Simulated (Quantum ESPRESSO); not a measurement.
# Density-of-states run of Cu (part 2 of 2)

Continued. System: Cu (Fm-3m, 1 atom in the cell). Method: Kohn-Sham DFT of a periodic cell, vdW-DF-cx, SG15 PBE 1.2, spin-polarised (Quantum ESPRESSO 7.5); cutoff 952.4 eV, 7×7×7 k-mesh, Gaussian smearing of 0.136 eV, collinear spins. The structure derives from an entry of the Crystallography Open Database.

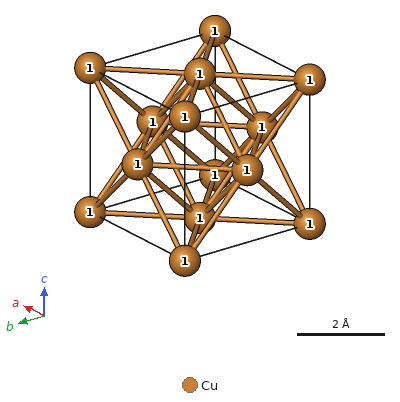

Figure 1. The structure (ball-and-stick view of the cell 4 times as large as that of the calculation, set on its symmetry axes, seen at an oblique angle; atoms are numbered from 1 in the order of the input). An atom can appear more than once, as a periodic image.

Log, continued:
```
   -95.1500 -52.5218 -52.4844 -52.4686  12.1400  13.6975  14.2966  15.2442
    15.2866  16.4051  29.3908  30.1366  34.7202  41.6483  43.2294  47.8756
    53.0245  56.7972  58.9540

          k =-0.2020-0.4041 0.6061 (   784 PWs)   bands (ev):

   -95.1465 -52.5365 -52.4978 -52.4758  13.2054  13.7595  14.1404  15.0554
    15.7373  18.7888  23.7009  30.0297  31.7333  41.7592  45.0072  49.9354
    54.0752  57.1593  57.9633

          k =-0.1010-0.5051 0.7071 (   783 PWs)   bands (ev):

   -95.1450 -52.5381 -52.4997 -52.4875  12.9923  13.3564  14.6944  15.5337
    15.8926  19.4329  26.9584  27.1858  28.1772  40.1598  42.4338  51.4074
    58.5722  62.0738  62.3931

          k =-0.0000-0.4041 0.6061 (   773 PWs)   bands (ev):

   -95.1446 -52.5251 -52.5185 -52.4857  13.3597  13.6252  14.1865  15.2587
    15.8922  22.5068  23.0190  25.7153  29.1041  41.7849  48.2026  48.3059
    52.6585  59.6508  63.3144

 ------ SPIN DOWN ----------

          k = 0.0000 0.0000 0.0000 (   749 PWs)   bands (ev):

   -95.1627 -52.4491 -52.4491 -52.4491   8.0363  14.4405  14.4405  14.4405
    15.2902  15.2902  40.3482  42.7145  42.7145  42.7145  45.1983  45.1983
    45.1983  49.0693  53.8737

          k = 0.1010 0.1010-0.1010 (   791 PWs)   bands (ev):

   -95.1601 -52.4695 -52.4522 -52.4522   8.7696  14.2942  14.5507  14.5507
    15.2478  15.2478  35.3678  40.8122  41.2592  41.2592  47.2117  47.5125
    47.5125  49.7823  49.7823

          k = 0.2020 0.2020-0.2020 (   796 PWs)   bands (ev):

   -95.1542 -52.5150 -52.4591 -52.4591  10.7137  14.2117  14.5679  14.5679
    15.4471  15.4471  28.1877  39.8750  39.9886  39.9886  45.1634  45.1634
    47.2947  52.8768  52.8768

          k = 0.3030 0.3030-0.3030 (   784 PWs)   bands (ev):

   -95.1495 -52.5513 -52.4646 -52.4646  12.2187  14.4282  14.4282  15.6552
    15.7961  15.7961  22.4328  38.9320  39.4997  39.4997  42.8717  42.8717
    47.7037  58.7792  58.7792

          k = 0.2020-0.0000 0.0000 (   797 PWs)   bands (ev):

   -95.1592 -52.4688 -52.4570 -52.4570   9.0106  14.1552  14.6654  14.6654
    15.0359  15.3834  38.0416  38.0416  38.1781  40.0690  44.2858  49.4458
    50.3923  50.3923  53.7541

          k = 0.3030 0.1010-0.1010 (   800 PWs)   bands (ev):

   -95.1544 -52.5025 -52.4649 -52.4636  10.5619  13.9099  14.5888  14.8158
    15.2948  15.5591  30.9719  36.1469  37.7372  39.3459  43.8416  48.8459
    50.6021  52.4402  55.8293

          k = 0.4041 0.2020-0.2020 (   785 PWs)   bands (ev):

   -95.1493 -52.5388 -52.4732 -52.4700  12.3684  14.0909  14.3819  14.7106
    15.8414  16.5596  24.5448  35.3532  35.7526  38.0503  47.5932  47.7311
    49.1562  52.8475  61.0514

          k =-0.2020-0.4041 0.4041 (   790 PWs)   bands (ev):

   -95.1478 -52.5494 -52.4799 -52.4685  12.7121  14.1599  14.6236  14.7434
    15.7785  18.1178  21.5710  33.3477  37.0466  38.4564  45.8899  46.8272
    52.1041  57.2704  57.9034

          k =-0.1010-0.3030 0.3030 (   796 PWs)   bands (ev):

   -95.1509 -52.5273 -52.4776 -52.4615  11.9219  14.0830  14.3746  14.7148
    15.3308  16.3112  26.5559  32.7296  39.9884  40.2005  45.2588  45.8289
    51.3335  52.6453  55.3669

          k =-0.0000-0.2020 0.2020 (   801 PWs)   bands (ev):

   -95.1564 -52.4916 -52.4654 -52.4543   9.9268  14.0766  14.5964  14.7591
    15.0252  15.5597  33.1193  33.7770  43.3169  43.5480  44.2251  45.3973
    46.2521  51.4502  54.6322

          k = 0.4041-0.0000 0.0000 (   801 PWs)   bands (ev):

   -95.1514 -52.5123 -52.4744 -52.4744  11.4579  13.5483  14.8870  15.2797
    15.2797  15.6182  33.5190  33.5190  33.8427  36.1434  38.7969  56.2776
    56.2776  57.5162  57.8116

          k = 0.5051 0.1010-0.1010 (   782 PWs)   bands (ev):

   -95.1474 -52.5336 -52.4869 -52.4806  12.6098  13.3869  14.7728  15.3275
    15.8707  16.9092  27.9637  30.1917  32.5339  36.7273  41.8201  53.9861
    54.8575  59.7656  63.6377

          k =-0.1010-0.5051 0.5051 (   783 PWs)   bands (ev):

   -95.1454 -52.5364 -52.5056 -52.4787  13.2151  13.5344  14.4644  15.1768
    15.8177  20.4675  22.5548  27.6950  33.4587  37.1032  48.3396  51.6712
    52.7509  58.5341  59.7755

          k = 0.0000-0.4041 0.4041 (   792 PWs)   bands (ev):

   -95.1470 -52.5281 -52.5070 -52.4703  13.2429  13.8945  14.0172  15.0224
    15.4386  18.3812  25.4458  27.0867  36.1197  38.2841  49.6556  49.9727
    52.2692  54.7411  56.9883

          k = 0.6061-0.0000 0.0000 (   785 PWs)   bands (ev):

   -95.1451 -52.5464 -52.4884 -52.4884  12.5489  13.0844  15.8113  15.8957
    15.8957  17.6365  26.3238  30.8478  30.8478  35.2230  37.7492  59.7824
    62.3862  62.3862  63.5020

          k =-0.0000-0.6061 0.6061 (   776 PWs)   bands (ev):

   -95.1443 -52.5454 -52.4990 -52.4876  12.7848  13.1535  15.3592  15.6798
    15.9296  20.0557  24.7383  26.8129  31.1899  36.2586  41.1914  57.0500
    59.0306  61.6379  62.7966

          k = 0.4041 0.2020 0.0000 (   788 PWs)   bands (ev):

   -95.1500 -52.5218 -52.4844 -52.4686  12.1401  13.6975  14.2965  15.2442
    15.2866  16.4051  29.3908  30.1367  34.7202  41.6484  43.2295  47.8756
    53.0246  56.7972  58.9540

          k =-0.2020-0.4041 0.6061 (   784 PWs)   bands (ev):

   -95.1465 -52.5365 -52.4978 -52.4759  13.2055  13.7595  14.1404  15.0554
    15.7373  18.7888  23.7010  30.0297  31.7333  41.7592  45.0072  49.9354
    54.0752  57.1593  57.9634

          k =-0.1010-0.5051 0.7071 (   783 PWs)   bands (ev):

   -95.1450 -52.5381 -52.4997 -52.4875  12.9924  13.3564  14.6944  15.5337
    15.8926  19.4329  26.9585  27.1858  28.1773  40.1599  42.4338  51.4075
    58.5722  62.0738  62.3932

          k =-0.0000-0.4041 0.6061 (   773 PWs)   bands (ev):

   -95.1446 -52.5251 -52.5185 -52.4857  13.3597  13.6252  14.1865  15.2587
    15.8922  22.5068  23.0190  25.7153  29.1042  41.7850  48.2027  48.3060
    52.6585  59.6509  63.3144

     the Fermi energy is    17.6163 ev

!    total energy              =    -365.01045149 Ry
     estimated scf accuracy    <          1.7E-11 Ry
     smearing contrib. (-TS)   =      -0.00009649 Ry
     internal energy E=F+TS    =    -365.01035500 Ry

     The total energy is F=E-TS. E is the sum of the following terms:
     one-electron contribution =    -195.90253206 Ry
     hartree contribution      =     107.78834892 Ry
     xc contribution           =     -34.61129400 Ry
     ewald contribution        =    -242.28487785 Ry

     total magnetization       =     0.00 Bohr mag/cell
     absolute magnetization    =     0.00 Bohr mag/cell

     convergence has been achieved in   9 iterations

     Forces acting on atoms (cartesian axes, Ry/au):

     atom    1 type  1   force =     0.00000000    0.00000000    0.00000000

     Total force =     0.000000     Total SCF correction =     0.000000

     Computing stress (Cartesian axis) and pressure

          total   stress  (Ry/bohr**3)                   (kbar)     P=     -218.94
  -0.00148836  -0.00000000   0.00000000         -218.94       -0.00        0.00
  -0.00000000  -0.00148836  -0.00000000           -0.00     -218.94       -0.00
   0.00000000  -0.00000000  -0.00148836            0.00       -0.00     -218.94

=------------------------------------------------------------------------------=
   JOB DONE.
=------------------------------------------------------------------------------=
```

File dos.out:
```
This program is part of the open-source Quantum ESPRESSO suite
     for quantum simulation of materials; please cite
         "P. Giannozzi et al., J. Phys.:Condens. Matter 21 395502 (2009);
         "P. Giannozzi et al., J. Phys.:Condens. Matter 29 465901 (2017);
         "P. Giannozzi et al., J. Chem. Phys. 152 154105 (2020);
          URL
     in publications or presentations arising from this work. More details at

     ./tmp/pwscf.save/

     IMPORTANT: XC functional enforced from input :
     Exchange-correlation= VDW-DF-CX
                           (   1   4  27   0   1   0   0)
     Any further DFT definition will be discarded
     Please, verify this is what you really want

     G-vector sticks info
     --------------------
     sticks:   dense  smooth     PW     G-vecs:    dense   smooth      PW
     Sum         439     439    151                 6231     6231    1211

     Using Slab Decomposition

     %%%%%%%%%%%%%%%%%%%%%%%%%%%%%%%%%%%%%%%%%%%%%%%%%%%%%%%%%%%%%%%%%%%%%%%%
     %                                                                      %
     % You are using vdW-DF, which was implemented by the Thonhauser group. %
     % Please cite the following two papers that made this development      %
     % possible and the two reviews that describe the various versions:     %
     %                                                                      %
     %   T. Thonhauser et al., PRL 115, 136402 (2015).                      %
     %   T. Thonhauser et al., PRB 76, 125112 (2007).                       %
     %   K. Berland et al., Rep. Prog. Phys. 78, 066501 (2015).             %
     %   D.C. Langreth et al., J. Phys.: Condens. Matter 21, 084203 (2009). %
     %                                                                      %
     % If you are calculating stress with vdW-DF, please also cite:         %
     %                                                                      %
     %   R. Sabatini et al., J. Phys.: Condens. Matter 24, 424209 (2012).   %
     %   C.M. Frostenson et al., Electr. Struct. 4, 014001 (2022).          %
     %                                                                      %
     %%%%%%%%%%%%%%%%%%%%%%%%%%%%%%%%%%%%%%%%%%%%%%%%%%%%%%%%%%%%%%%%%%%%%%%%

     %%%%%%%%%%%%%%%%%%%%%%%%%%%%%%%%%%%%%%%%%%%%%%%%%%%%%%%%%%%%%%%%%%%%%%%%
     %                                                                      %
     %  vdW-DF NEWS:                                                        %
     %                                                                      %
     %  * vdW-DF3 is now available. DOI: 10.1021/acs.jctc.0c00471           %
     %    use with input_dft = 'vdW-DF3-opt1' or 'vdW-DF3-opt2'             %
     %                                                                      %
     %  * Unscreened and range-separated hybrid vdW-DF-cx functionals       %
     %    DOI: 10.1063/1.4986522 and 10.1088/1361-648X/ac2ad2               %
     %    use with input_dft = 'vdW-DF-cx0'    and 'vdW-DF-ahcx'            %
     %  * Unscreened and range-separated hybrid vdW-DF2-b86r functionals    %
     %    DOI: 10.1063/1.4986522 and DOI: 10.1103/PhysRevX.12.041003        %
     %    use with input_dft = 'vdW-DF2-br0' and 'vdW-DF2-ahbr'             %
     %                                                                      %
     %%%%%%%%%%%%%%%%%%%%%%%%%%%%%%%%%%%%%%%%%%%%%%%%%%%%%%%%%%%%%%%%%%%%%%%%

     Optimized tetrahedron method used

     [opt_tetra]  Optimized tetrahedron method is used.

=------------------------------------------------------------------------------=
   JOB DONE.
=------------------------------------------------------------------------------=
```

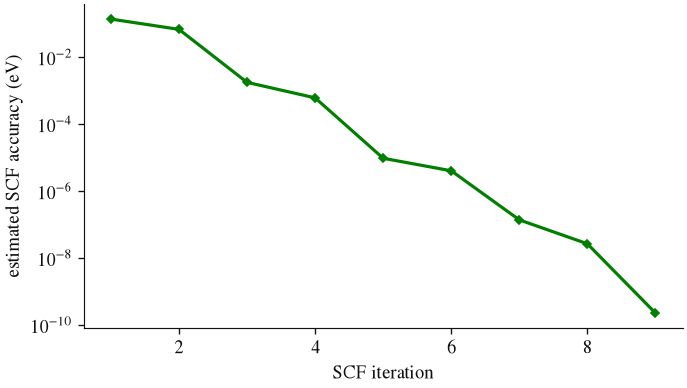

Figure 2. Convergence of the self-consistent field: estimated SCF accuracy against the iteration. The field takes 9 iterations in all.

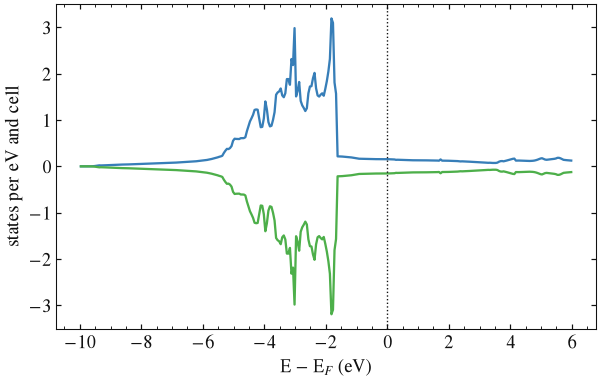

Figure 3. Density of states from the levels on the mesh of the run, whose fine structure reflects that mesh, with energies from the Fermi level of the run (spin down drawn downwards). At the top of the window the curve may fall because the computed bands end.

This output came from the following input.

Input file:
```
&CONTROL
  calculation = 'scf'
  prefix = 'pwscf'
  outdir = './tmp'
  pseudo_dir = './pseudo'
  tprnfor = .true.
  tstress = .true.
  disk_io = 'low'
/
&SYSTEM
  ibrav = 0
  A = 2.55619101
  nat = 1
  ntyp = 1
  ecutwfc = 70
  nbnd = 19
  input_dft = 'vdw-df-cx'
  occupations = 'smearing'
  smearing = 'gaussian'
  degauss = 0.00999582
  nspin = 2
  starting_magnetization(1) = -0.0279
/
&ELECTRONS
  conv_thr = 2d-10
  electron_maxstep = 120
  mixing_beta = 0.3
/
ATOMIC_SPECIES
Cu    63.5460 Cu_ONCV_PBE-1.2.upf
CELL_PARAMETERS alat
   0.0000000000    0.7071067823    0.7071067823
   0.7071067823    0.0000000000    0.7071067823
   0.7071067823    0.7071067823    0.0000000000
ATOMIC_POSITIONS alat
Cu     0.0000000000    0.0000000000    0.0000000000
K_POINTS automatic
7 7 7 0 0 0
```

File nscf.in:
```
&CONTROL
  calculation = 'nscf'
  prefix = 'pwscf'
  outdir = './tmp'
  pseudo_dir = './pseudo'
  disk_io = 'low'
/
&SYSTEM
  ibrav = 0
  A = 2.55619101
  nat = 1
  ntyp = 1
  ecutwfc = 70
  nbnd = 19
  input_dft = 'vdw-df-cx'
  occupations = 'tetrahedra_opt'
  nspin = 2
  starting_magnetization(1) = -0.0279
/
&ELECTRONS
  conv_thr = 1d-08
  electron_maxstep = 120
  mixing_beta = 0.3
/
ATOMIC_SPECIES
Cu    63.5460 Cu_ONCV_PBE-1.2.upf
CELL_PARAMETERS alat
   0.0000000000    0.7071067823    0.7071067823
   0.7071067823    0.0000000000    0.7071067823
   0.7071067823    0.7071067823    0.0000000000
ATOMIC_POSITIONS alat
Cu     0.0000000000    0.0000000000    0.0000000000
K_POINTS automatic
11 11 11 0 0 0
```

File dos.in:
```
&DOS
  prefix = 'pwscf'
  outdir = './tmp'
  fildos = 'dos.dat'
  Emin = 2
  Emax = 27
  DeltaE = 0.05
/
```

Launched with:
```bash
OMP_NUM_THREADS=1 pw.x -in pw.in > pw.out
OMP_NUM_THREADS=1 pw.x -in nscf.in > nscf.out
OMP_NUM_THREADS=1 dos.x -in dos.in > dos.out
```

Summary:

- outcome: converged
- space group (tolerance 0.01 Å): Fm-3m (225)
- electrons treated: 19
- free energy: −4966.2202 eV
- Fermi energy: 17.616 eV
- gap on the k-point mesh: none (metallic)
- net moment of the cell: 0.00 μB
- integrated absolute moment: 0.00 μB
- pressure: −21.89 GPa
- largest force (length of the vector): under 0.001 eV/Å
- hardware: 1 thread of AMD EPYC (Zen 3), 24 GiB of memory available, shared host
- wall time: 4.6 min
- peak memory: 0.06 GiB

Remarks:

Further notes kept with the run: potentials made for another functional. Points of doubt noted for this run: coarse mesh; potentials made for another functional. The cell is under a tension of 22 GPa at this level, so it is not at its equilibrium volume.
